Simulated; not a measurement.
# A series of single points on CsHgBr₃

System: CsHgBr₃ (Pm-3m, 5 atoms in the cell).
Method: DFT PBEsol, scalar-relativistic, plane waves, PAW, no spin polarisation.

The 5 runs differ only in the geometry, by an even scaling of the cell at fixed fractional positions. The structure derives from an entry of the Crystallography Open Database.

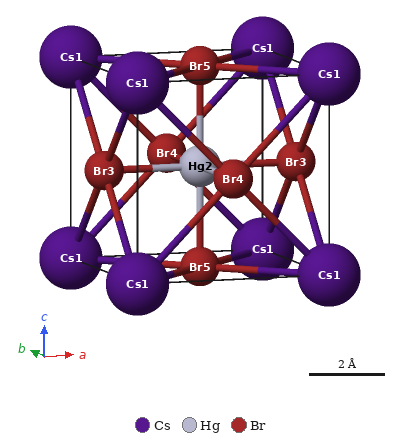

Figure 1. The structure of run 3 (ball-and-stick view of the cell of the calculation, seen slightly off an axis; atoms are numbered from 1 in the order of the input). An atom can appear more than once, as a periodic image.

### Input of run 3
```yaml
crystal:
  lattice:
    - [5.4780440346, 0.0, 0.0]
    - [0.0, 5.4780440346, 0.0]
    - [0.0, 0.0, 5.4780440346]
  atoms:
    - { symbol: Cs, position: [0.0, 0.0, 0.0] }
    - { symbol: Hg, position: [0.5, 0.5, 0.5] }
    - { symbol: Br, position: [0.0, 0.5, 0.5] }
    - { symbol: Br, position: [0.5, 0.0, 0.5] }
    - { symbol: Br, position: [0.5, 0.5, 0.0] }
basis:
  ecutwfc: 420
kpoints:
  mp_grid: { grid: [6, 6, 6] }
hamiltonian:
  xc: pbesol
scf:
  occupations: { method: gaussian, width: 0.1 }
output:
  forces: true
  stress: true
  eigenvalues: true
```

Command:
```bash
dft run input.yaml --threads 1 --pin off --max-ram 2560MiB --backend cpu --events-out ev --progress --plain --runs-dir out
```

Run 4 differs from it as follows:
```diff
-    - [5.4780440346, 0.0, 0.0]
-    - [0.0, 5.4780440346, 0.0]
-    - [0.0, 0.0, 5.4780440346]
+    - [5.5887414153, 0.0, 0.0]
+    - [0.0, 5.5887414153, 0.0]
+    - [0.0, 0.0, 5.5887414153]
```

### Results, with one run withheld

```csv
run,volume per atom (Å³),"free energy per atom, from the lowest run given (meV)",pressure (GPa)
1,29.828,54.03,5.12
2,30.844,26.95,3.46
3,32.878,0.00,0.94
4,34.912,?,?
5,35.929,7.02,−1.45
```

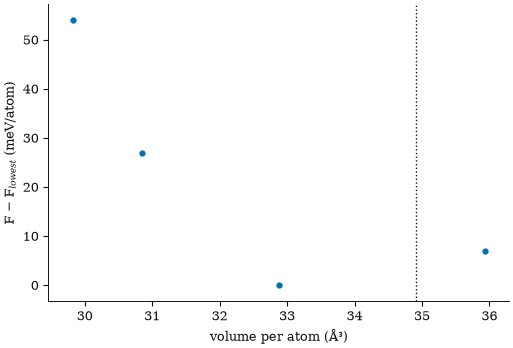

Figure 2. Free energy per atom of the runs given; the dotted line marks run 4.

Fit the runs given and predict run 4.

A quadratic polynomial in V^(−2/3) (the Birch–Murnaghan form), fitted to the 4 runs given, misses them by at most 0.27 meV per atom. With x = V^(−2/3) − 0.09873 Å⁻², it reads F = 5.18 + 5158.5 x + 7.8839e+05 x² (meV per atom). At run 4 it gives −0.58 meV per atom, and the run itself gives −0.18. The slope of the fit gives a pressure −dF/dV of −0.83 GPa there, and the run prints −0.80 GPa. The fit has its minimum at 33.906 Å³ per atom, where V d²F/dV² gives 30.2 GPa: the bulk modulus at this level, since symmetry fixes the shape and the positions.

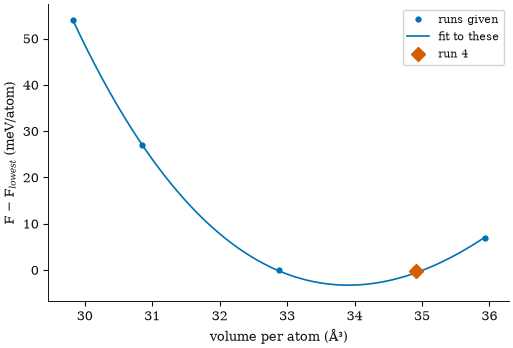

Figure 3. The fit and the withheld run.

### Output, shortened to warnings, some set-up lines, iterations and results (run 4)
```
Basis set: ecut = 420 eV, 3407 PW (Γ), exchange–correlation on 80×80×80 points (8 copies of the dense FFT grid, shifted against one another)
Symmetry: 48 space group operations
k-points: 20 of 216
Initial density: superposition of atomic densities (neutral atoms: chi_scale 0, normalization atom), corrected by the library's trained network
[...]
SCF iter   1: F=—  HF=-27468.257190 eV  |F-HF|=—  |Δ(HF+E_count)|=         —  Δρ=2.05e-3  dr2=8.08e-3  ethr=1.77e-3  ⟨swp⟩=8.0  Hψ=2958  notcnv=0
SCF iter   2: F=—  HF=-27468.258353 eV  |F-HF|=—  |Δ(HF+E_count)|=   1.16e-3  Δρ=1.20e-3  dr2=3.19e-3  ethr=1.62e-5  ⟨swp⟩=3.0  Hψ=1223  notcnv=0
SCF iter   3: F=—  HF=-27468.258156 eV  |F-HF|=—  |Δ(HF+E_count)|=   1.97e-4  Δρ=3.91e-4  dr2=3.56e-4  ethr=6.39e-6  ⟨swp⟩=2.0  Hψ=982  notcnv=0
SCF iter   4: F=—  HF=-27468.258068 eV  |F-HF|=—  |Δ(HF+E_count)|=   8.85e-5  Δρ=1.23e-4  dr2=2.41e-5  ethr=7.11e-7  ⟨swp⟩=2.1  Hψ=865  notcnv=0
SCF iter   5: F=—  HF=-27468.258069 eV  |F-HF|=—  |Δ(HF+E_count)|=   1.60e-6  Δρ=3.75e-5  dr2=4.28e-6  ethr=4.81e-8  ⟨swp⟩=2.0  Hψ=985  notcnv=0
SCF iter   6: F=—  HF=-27468.258071 eV  |F-HF|=—  |Δ(HF+E_count)|=   1.96e-6  Δρ=9.48e-6  dr2=2.49e-7  ethr=8.56e-9  ⟨swp⟩=2.0  Hψ=985  notcnv=0
SCF iter   7: F=-27468.258071 eV  HF=-27468.258071 eV  |F-HF|=5.89e-10  |Δ(HF+E_count)|=   1.72e-7  Δρ=2.03e-6  dr2=1.96e-8  ethr=2.00e-10  ⟨swp⟩=10.0  Hψ=2873  notcnv=0
SCF 1 converged in 7 iterations: F = -27468.258071 eV  dr2 = 1.96e-8
SCF converged after 7 iterations
Free energy (F): -27468.258071 eV
Harris-Foulkes:  -27468.258071 eV  (|F-HF|=5.89e-10)
Internal energy: -27468.253637 eV  (E = F + TS)
E sigma→0 (E₀):  -27468.255854 eV
Entropy (-TS):   -0.004434 eV (-0.887 meV/atom)
Fermi energy:    4.025492 eV
--- Per-component energies (eV) ---
  E_band       = -658.713367
  E_kinetic    = 1143.310442
  E_local      = -5254.578386  (includes V_loc(G=0)·N_el)
  E_nonlocal   = 320.883724
  E_hartree    = 2164.275950
  E_xc         = -1174.335578
  E_vxc        = -696.966757  (∫ρ·V_xc dr)
  E_paw        = -21393.053171  (= ΣΔE_a)
  E_vpaw       = -499.921138  (= ΣTr[D̂ρ^β])
  E_aug_tail   = 0.000895  (compensation charges beyond the density's cutoff)
  E_ewald      = -3275.507135
  E_core_change = 0.749622  (= ΣΔE_core)
  E_smearing   = -0.004434  (= −TS)
  E_closure    = -0.000000  (closes the sum)
  Σ components = -27468.258071   (vs F -27468.258071, Δ=0.00e0)
--- Forces (eV/Å), atoms counted from 1 ---
  atom   1  Cs     0.00000000     0.00000000    -0.00000000
  atom   2  Hg     0.00000000     0.00000000    -0.00000000
  atom   3  Br     0.00000000    -0.00000000    -0.00000000
  atom   4  Br    -0.00000000    -0.00000000     0.00000000
  atom   5  Br     0.00000000    -0.00000000    -0.00000000
  max |Σ_I F_I| component: 1.71e-29 eV/Å
--- Stress (GPa, compression-positive) ---
       -0.800054       0.000000       0.000000
        0.000000      -0.800054       0.000000
       -0.000000       0.000000      -0.800054
  P = ⅓ Tr σ = -0.8001 GPa (-8.001 kbar)
```

Notes: Spin–orbit coupling is left out, which matters for Hg.

Run times: 5 timed runs behind this (PBEsol single point; inputs of 5 atoms) took 4.7 to 5.5 s of wall time each (median 5.2 s), on one thread of Arm Neoverse V2. The hosts were shared with other jobs. The program was a development build.
